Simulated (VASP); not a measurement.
## Run report: ZrSe2, band-structure run

ZrSe2 (3 atoms in the cell), computed with Kohn-Sham DFT of a periodic cell, PBE, VASP PAW PBE potentials, recommended, no spin polarisation (VASP 6.6.1).

The structure derives from an entry of the Crystallography Open Database.

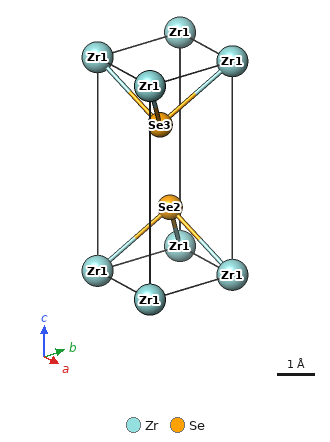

**Figure 1.** The structure (ball-and-stick view of the cell of the calculation, seen slightly off an axis; atoms are numbered from 1 in the order of the input). An atom can appear more than once, as a periodic image.

INCAR:
```
SYSTEM = ZrSe2
ALGO = Normal
EDIFF = 1E-6
ENCUT = 520
GGA = PE
ISIF = 2
ISMEAR = 0
KPAR = 4
LASPH = .TRUE.
LCHARG = .FALSE.
LMAXMIX = 4
LREAL = .FALSE.
LWAVE = .FALSE.
NELM = 80
PREC = Accurate
SIGMA = 0.03
```

KPOINTS:
```
k-points
0
G
  6 6 3
  0 0 0
```

KPOINTS_OPT:
```
explicit points
6
Reciprocal
 0.0000000000  0.0000000000  0.0000000000 1
 0.0000000000  0.0000000000  0.5000000000 1
 0.3333333333  0.3333333333  0.5000000000 1
 0.3333333333  0.3333333333  0.0000000000 1
 0.5000000000  0.0000000000  0.5000000000 1
 0.5000000000  0.0000000000  0.0000000000 1
```

POSCAR:
```
ZrSe2                                   
1.0
    3.7385421554      0.0000000000      0.0000000000
   -1.8692710778      3.2376724797     -0.0000000000
    0.0000000000      0.0000000000      6.0321890971
  Zr              Se            
     1     2
Direct
     0.0000000000000000    1.0000000000000000    0.0000000000000000
     0.3333333332999970    0.6666666667000030    0.2650002707975563
     0.6666666667000030    0.3333333332999970    0.7349997292024436
```

Command:
```bash
cat potpaw_PBE.64/Zr_sv/POTCAR potpaw_PBE.64/Se/POTCAR > POTCAR
mpirun -np 4 vasp_std > vasp.out
```

OSZICAR:
```
N       E                     dE             d eps       ncg     rms          rms(c)
DAV:   1     0.170797252603E+03    0.17080E+03   -0.11880E+04   544   0.137E+03
DAV:   2    -0.115549937724E+02   -0.18235E+03   -0.17985E+03   728   0.310E+02
DAV:   3    -0.208686296564E+02   -0.93136E+01   -0.93025E+01   952   0.642E+01
DAV:   4    -0.210346126757E+02   -0.16598E+00   -0.16597E+00   720   0.767E+00
DAV:   5    -0.210373804897E+02   -0.27678E-02   -0.27678E-02   848   0.799E-01    0.139E+01
DAV:   6    -0.195686030925E+02    0.14688E+01   -0.73359E+00   648   0.142E+01    0.572E+00
DAV:   7    -0.195040475934E+02    0.64555E-01   -0.51518E-01   688   0.426E+00    0.267E+00
DAV:   8    -0.195029982117E+02    0.10494E-02   -0.96529E-02   728   0.196E+00    0.555E-01
DAV:   9    -0.195042410914E+02   -0.12429E-02   -0.10204E-02   672   0.793E-01    0.220E-01
DAV:  10    -0.195045023504E+02   -0.26126E-03   -0.91285E-04   808   0.253E-01    0.798E-02
DAV:  11    -0.195044810508E+02    0.21300E-04   -0.39037E-05   696   0.472E-02    0.259E-02
DAV:  12    -0.195044933105E+02   -0.12260E-04   -0.29946E-05   728   0.397E-02    0.662E-03
DAV:  13    -0.195044938916E+02   -0.58110E-06   -0.70897E-07   496   0.582E-03
   1 F= -.19504494E+02 E0= -.19504484E+02  d E =-.203562E-04
       N       E                     dE             ncg
DAV:   1     0.469373172904E+03   -0.40481E+04      192
DAV:   2    -0.572442828936E+03   -0.10418E+04      256
DAV:   3    -0.625596478991E+03   -0.53154E+02      336
DAV:   4    -0.626993072996E+03   -0.13966E+01      248
DAV:   5    -0.627012654930E+03   -0.19582E-01      296
DAV:   6    -0.627012828924E+03   -0.17399E-03      248
DAV:   7    -0.627012835186E+03   -0.62612E-05      312
DAV:   8    -0.627012835232E+03   -0.46723E-07      208
```

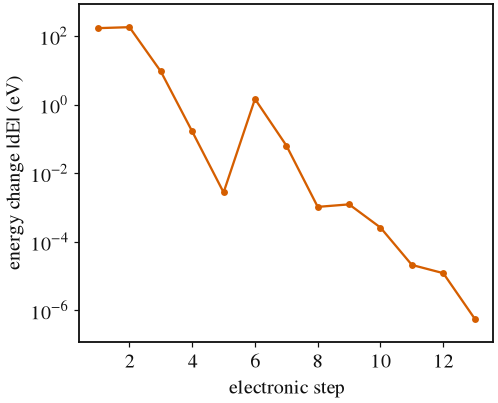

**Figure 2.** Convergence of the self-consistent field: energy change |dE| against the electronic step. It takes 13 electronic steps. The density is held fixed in the first few steps, and dE rises again when its update begins.

Parts of OUTCAR:
```
SYSTEM = ZrSe2
   EDIFF = 1E-6
   ENCUT = 520
   GGA = PE
   ISIF = 2
   ISMEAR = 0
   LASPH = .TRUE.
   LREAL = .FALSE.
   NELM = 80
   PREC = Accurate

 ion  position               nearest neighbor table
   1  0.000  0.000  0.000-   2 2.69   3 2.69   3 2.69   2 2.69   3 2.69   2 2.69
   2  0.333  0.667  0.265-   1 2.69   1 2.69   1 2.69
   3  0.667  0.333  0.735-   1 2.69   1 2.69   1 2.69

  LATTYP: Found a hexagonal cell.
 ALAT       =     3.7385421554
 C/A-ratio  =     1.6135137298

  Lattice vectors:

 A1 = (   3.7385421554,   0.0000000000,   0.0000000000)
 A2 = (  -1.8692710778,   3.2376724797,   0.0000000000)
 A3 = (   0.0000000000,   0.0000000000,   6.0321890971)

Analysis of symmetry for initial positions (statically):
=====================================================================
 Subroutine PRICEL returns:
 Original cell was already a primitive cell.

 Routine SETGRP: Setting up the symmetry group for a
 hexagonal supercell.

 Subroutine GETGRP returns: Found 12 space group operations
 (whereof 12 operations were pure point group operations)
 out of a pool of 24 trial point group operations.

The static configuration has the point symmetry D_3d.

Analysis of symmetry for dynamics (positions and initial velocities):
=====================================================================
 Subroutine PRICEL returns:
 Original cell was already a primitive cell.

 Routine SETGRP: Setting up the symmetry group for a
 hexagonal supercell.

 Subroutine GETGRP returns: Found 12 space group operations
 (whereof 12 operations were pure point group operations)
 out of a pool of 24 trial point group operations.

The dynamic configuration has the point symmetry D_3d.

 Subroutine INISYM returns: Found 12 space group operations
 (whereof 12 operations are pure point group operations),
 and found     1 'primitive' translations

----------------------------------------------------------------------------------------

                                     Primitive cell

  volume of cell :      73.0147

  direct lattice vectors                    reciprocal lattice vectors
     3.738542155  0.000000000  0.000000000     0.267483944  0.154431927  0.000000000
    -1.869271078  3.237672480  0.000000000     0.000000000  0.308863854  0.000000000
     0.000000000  0.000000000  6.032189097     0.000000000  0.000000000  0.165777296

  length of vectors
     3.738542155  3.738542155  6.032189097     0.308863854  0.308863854  0.165777296

  position of ions in fractional coordinates (direct lattice)
     0.000000000  0.000000000  0.000000000
     0.333333333  0.666666667  0.265000271
     0.666666667  0.333333333  0.734999729

  ion indices of the primitive-cell ions
   primitive index   ion index
                 1           1
                 2           2
                 3           3

----------------------------------------------------------------------------------------

 KPOINTS: k-points

Automatic generation of k-mesh.
 Grid dimensions read from file:
 generate k-points for:    6    6    3

 Generating k-lattice:

  Cartesian coordinates                     Fractional coordinates (reciprocal lattice)
     0.044580657  0.025738654  0.000000000     0.166666667  0.000000000  0.000000000
     0.000000000  0.051477309  0.000000000     0.000000000  0.166666667  0.000000000
     0.000000000  0.000000000  0.055259099     0.000000000  0.000000000  0.333333333

  Length of vectors
     0.051477309  0.051477309  0.055259099

  Shift w.r.t. Gamma in fractional coordinates (k-lattice)
     0.000000000  0.000000000  0.000000000

 Subroutine IBZKPT returns following result:
 ===========================================

 Found     17 irreducible k-points:

 Following reciprocal coordinates:
            Coordinates               Weight
  0.000000  0.000000  0.000000      1.000000
  0.166667  0.000000  0.000000      6.000000
  0.333333  0.000000  0.000000      6.000000
  0.500000  0.000000  0.000000      3.000000
  0.166667  0.166667  0.000000      6.000000
  0.333333  0.166667  0.000000     12.000000
  0.333333  0.333333  0.000000      2.000000
  0.000000  0.000000  0.333333      2.000000
  0.166667  0.000000  0.333333      6.000000
  0.000000  0.166667  0.333333      6.000000
  0.333333  0.000000  0.333333      6.000000
  0.000000  0.333333  0.333333      6.000000
  0.500000  0.000000  0.333333      6.000000
  0.166667  0.166667  0.333333     12.000000
  0.333333  0.166667  0.333333     12.000000
 -0.166667  0.500000  0.333333     12.000000
  0.333333  0.333333  0.333333      4.000000
   k-points           NKPTS =     17   k-points in BZ     NKDIM =     17   number of bands    NBANDS=     16
   number of dos      NEDOS =    301   number of ions     NIONS =      3
   total plane-waves  NPLWV =  37632
   dimension x,y,z NGX =    28 NGY =   28 NGZ =   48
   dimension x,y,z NGXF=    56 NGYF=   56 NGZF=   96
   ions per type =               1   2
   NGX,Y,Z   is equivalent  to a cutoff of  12.45, 12.45, 13.23 a.u.
   NGXF,Y,Z  is equivalent  to a cutoff of  24.90, 24.90, 26.46 a.u.
 SYSTEM =  ZrSe2
   PREC   = accura    normal or accurate (medium, high low for compatibility)
   ISTART =      0    job   : 0-new  1-cont  2-samecut
   ICHARG =      2    charge: 1-file 2-atom 10-const
   ISPIN  =      1    spin polarized calculation?
   LNONCOLLINEAR =      F non collinear calculations
   LSORBIT =      F    spin-orbit coupling
   LASPH  =      T    aspherical Exc in radial PAW
   ENCUT  =  520.0 eV  38.22 Ry    6.18 a.u.   6.95  6.95 11.22*2*pi/ulx,y,z
   NELM   =     80;   NELMIN=  2; NELMDL= -5     # of ELM steps
   EDIFF  = 0.1E-05   stopping-criterion for ELM
   LREAL  =      F    real-space projection
   EDIFFG = 0.1E-04   stopping-criterion for IOM
   NSW    =      0    number of steps for IOM
   IBRION =     -1    ionic relax: 0-MD 1-quasi-New 2-CG
   NFREE  =      0    steps in history (QN), initial steepest desc. (CG)
   ISIF   =      2    stress and relaxation
   ISYM   =      2    0-nonsym 1-usesym 2-fastsym
   POTIM  = 0.5000    time-step for ionic-motion
   TEBEG  =    0.0;   TEEND  =   0.0 temperature during run
   PSTRESS=    0.0 pullay stress
   NELECT =      24.0000    total number of electrons
   NUPDOWN=      -1.0000    fix difference up-down
   EMIN   =  10.00;   EMAX   =-10.00  energy-range for DOS
   EFERMI =   0.00;   METHOD = LEGACY
   ISMEAR =     0;   SIGMA  =   0.03  broadening in eV -4-tet -1-fermi 0-gaus
   EFERMI_NEDOS =   21; number of points for ismear=-14 and -15
   IALGO  =     38    algorithm
   IMIX   =      4    mixing-type and parameters
     AMIX     =   0.40;   BMIX     =  1.00
     AMIX_MAG =   1.60;   BMIX_MAG =  1.00
  volume/ion in A,a.u.               =      24.34       164.24
  Fermi-wavevector in a.u.,A,eV,Ry     =   1.129818  2.135047 17.367687  1.276489
  Thomas-Fermi vector in A             =   2.266513
   LORBIT       =      0    0 simple, 1 ext, 2 COOP (PROOUT), +10 PAW based schemes
   GGA     = PE    functional components
   LHFCALC =     F    Hartree Fock is set to
   AEXX    =    0.0000 exact exchange contribution
   IVDW    =     0    specifies the selected vdW correction
   LEPSILON=     F    determine dielectric tensor
   LRPA    =     F    only Hartree local field effects (RPA)
 non-spin polarized calculation
 Gauss-broadening in eV      SIGMA  =   0.03
  energy-cutoff  :      520.00
  volume of cell :       73.01
 maximum number of plane-waves:      1976
   NGX = 13   NGY = 13   NGZ = 23

 number of electron      23.9999999 magnetization

 Free energy of the ion-electron system (eV)
  ---------------------------------------------------
  ext. energy  EPLUGINS =         0.00000000
  ---------------------------------------------------
  free energy    TOTEN  =       -19.50449389 eV

  energy without entropy =      -19.50447354  energy(sigma->0) =      -19.50448371

 E-fermi :   5.0811     XC(G=0):  -9.7868     alpha+bet :-10.9637

 val. band max:        5.0306045667   @ k =   0.0000   0.0000   0.0000
 cond. band min:       5.1442786915   @ k =   0.5000   0.0000   0.3333
 fundamental gap:      0.1136741248
 Fermi energy:         5.0810799872

 k-point     1 :       0.0000    0.0000    0.0000
  band No.  band energies     occupation
      1     -44.5832      2.00000
      2     -22.6433      2.00000
      3     -22.5170      2.00000
      4     -22.5170      2.00000
      5      -8.5315      2.00000
      6      -7.1272      2.00000
      7      -0.1265      2.00000
      8       2.2579      2.00000
      9       2.2579      2.00000
     10       4.9154      2.00000
     11       4.9154      2.00000
     12       5.0306      1.98266
     13       5.9482      0.00000
     14       5.9482      0.00000
     15       6.2351      0.00000
     16       8.9686      0.00000

 k-point     2 :       0.1667    0.0000    0.0000
  band No.  band energies     occupation
      1     -44.5796      2.00000
      2     -22.6308      2.00000
      3     -22.5702      2.00000
      4     -22.5285      2.00000
      5      -8.2760      2.00000
      6      -7.1481      2.00000
      7       0.2684      2.00000
      8       1.9215      2.00000
      9       2.3812      2.00000
     10       3.1461      2.00000
     11       4.1594      2.00000
     12       4.6696      2.00000
     13       5.8383      0.00000
     14       6.6682      0.00000
     15       6.7088      0.00000
     16       8.8345      0.00000

 k-point     3 :       0.3333    0.0000    0.0000
  band No.  band energies     occupation
      1     -44.5722      2.00000
      2     -22.6755      2.00000
      3     -22.6047      2.00000
      4     -22.5513      2.00000
      5      -7.7025      2.00000
      6      -7.1878      2.00000
      7       0.9053      2.00000
      8       1.2480      2.00000
      9       1.8628      2.00000
     10       2.4882      2.00000
     11       3.3888      2.00000
     12       3.5628      2.00000
     13       5.4343      0.00000
     14       7.2390      0.00000
     15       7.4937      0.00000
     16       9.6262      0.00000

 k-point     4 :       0.5000    0.0000    0.0000
  band No.  band energies     occupation
      1     -44.5685      2.00000
      2     -22.7266      2.00000
      3     -22.5921      2.00000
      4     -22.5627      2.00000
      5      -7.3929      2.00000
      6      -7.1817      2.00000
      7       0.1064      2.00000
      8       1.8652      2.00000
      9       2.0434      2.00000
     10       2.4331      2.00000
     11       2.4977      2.00000
     12       3.4632      2.00000
     13       5.2696      0.00000
     14       7.5242      0.00000
     15       7.9398      0.00000
     16       9.6304      0.00000

 k-point     5 :       0.1667    0.1667    0.0000
  band No.  band energies     occupation
      1     -44.5740      2.00000
      2     -22.6387      2.00000
      3     -22.6122      2.00000
      4     -22.5556      2.00000
      5      -7.8543      2.00000
      6      -7.1790      2.00000
      7       0.9532      2.00000
      8       1.6652      2.00000
      9       1.7437      2.00000
     10       2.4795      2.00000
     11       2.9725      2.00000
     12       4.0460      2.00000
     13       6.0424      0.00000
     14       6.8554      0.00000
     15       7.4840      0.00000
     16       8.5315      0.00000

 [... the levels of 11 k-points are left out ...]

 k-point    17 :       0.3333    0.3333    0.3333
  band No.  band energies     occupation
      1     -44.5667      2.00000
      2     -22.6607      2.00000
      3     -22.6607      2.00000
      4     -22.5866      2.00000
      5      -7.2028      2.00000
      6      -7.2028      2.00000
      7       1.0247      2.00000
      8       1.0247      2.00000
      9       1.3016      2.00000
     10       2.5161      2.00000
     11       2.7210      2.00000
     12       2.7210      2.00000
     13       6.7691      0.00000
     14       7.0715      0.00000
     15       7.0715      0.00000
     16       9.6598      0.00000

------------------------ aborting loop because EDIFF is reached ----------------------------------------

  FORCE on cell =-STRESS in cart. coord.  units (eV):
  Direction    XX          YY          ZZ          XY          YZ          ZX
  --------------------------------------------------------------------------------------
  -------------------------------------------------------------------------------------
  Total        1.3696201      1.3696201      1.2469560     -0.0000000      0.0000000     -0.0000000
  in kB       30.0538816     30.0538816     27.3622343     -0.0000000      0.0000000     -0.0000000
  external PRESSURE =      29.1566658 kB  Pullay stress =       0.0000000 kB

 VOLUME and BASIS-vectors are now :
 -----------------------------------------------------------------------------
  energy-cutoff  :      520.00
  volume of cell :       73.01
      direct lattice vectors                 reciprocal lattice vectors
     3.738542155  0.000000000  0.000000000     0.267483944  0.154431927  0.000000000
    -1.869271078  3.237672480  0.000000000     0.000000000  0.308863854  0.000000000
     0.000000000  0.000000000  6.032189097     0.000000000  0.000000000  0.165777296

 POSITION                                       TOTAL-FORCE (eV/Angst)
 -----------------------------------------------------------------------------------
      0.00000      0.00000      0.00000         0.000000      0.000000      0.000000
     -0.00000      2.15845      1.59853        -0.000000     -0.000000     -0.033518
      1.86927      1.07922      4.43366         0.000000      0.000000      0.033518
 -----------------------------------------------------------------------------------
    total drift:                                0.000000     -0.000000      0.000000

  FREE ENERGIE OF THE ION-ELECTRON SYSTEM (eV)
  ---------------------------------------------------
  free  energy   TOTEN  =       -19.5044938916 eV

  energy  without entropy=      -19.5044735354  energy(sigma->0) =      -19.50448371
```

CONTCAR:
```
ZrSe2
   1.00000000000000
     3.7385421553999998    0.0000000000000000    0.0000000000000000
    -1.8692710777999999    3.2376724797000000    0.0000000000000000
     0.0000000000000000    0.0000000000000000    6.0321890970999998
  Zr              Se
     1     2
Direct
     0.0000000000000000    0.0000000000000000    0.0000000000000000
     0.3333333332999970    0.6666666667000030    0.2650002707975574
     0.6666666667000030    0.3333333332999970    0.7349997292024426

  0.00000000E+00  0.00000000E+00  0.00000000E+00
  0.00000000E+00  0.00000000E+00  0.00000000E+00
  0.00000000E+00  0.00000000E+00  0.00000000E+00
```

Results in brief:

| quantity | value |
| --- | --- |
| outcome | converged |
| space group (tolerance 0.01 Å) | P-3m1 (164) |
| electrons treated | 24 |
| free energy | −19.5045 eV |
| gap on the k-point mesh | 0.11 eV |
| gap on the band path | 0.00 eV |
| pressure | 2.92 GPa |
| largest force (length of the vector) | 0.034 eV/Å |
| hardware | 4 threads of Intel Xeon (Sapphire Rapids), 256 GiB of memory available, shared host |
| wall time | 13 s (CPU time 44 s) |
| peak memory | 0.2 GiB |
